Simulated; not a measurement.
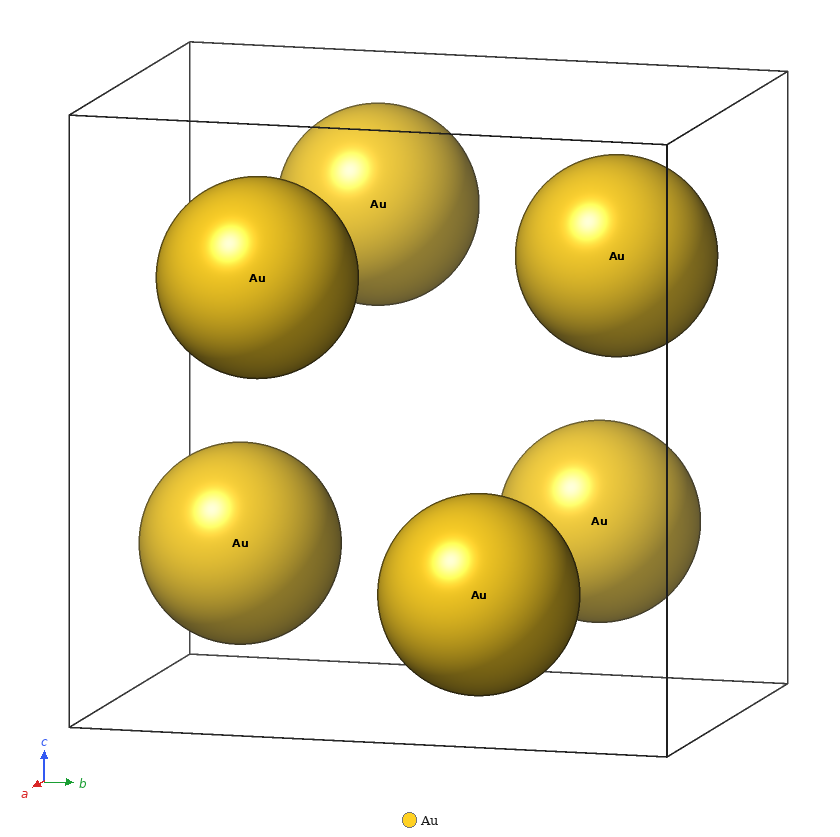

Crystal structure, spheres-only style, seen slightly off an axis. Lines trace the edges of the conventional unit cell.

Lattice parameters: a = 3.28 Å, b = 4.63 Å, c = 4.63 Å, α = 90.00°, β = 90.00°, γ = 90.00°.

Question: Give the number of atoms in the outlined cell.

Answer: 4 (gold), counting shared atoms by their share.

Question: Give the crystal system and centring.

Answer: Base-centred orthorhombic.

Question: Which space group does it belong to?

Answer: Cmcm (No. 63), with Au on 4c.

Its origin is a structure listed in the Materials Project. The cell was then strained or its atoms displaced on purpose. A calculation with the program used it as input.

Cost: the r2SCAN single point behind this (2 atoms in its input) took 50 s of wall time on 2 threads of Intel Xeon at 2.7 GHz, with a peak memory of 1.1 GiB. The host was shared, and the program was a development build.
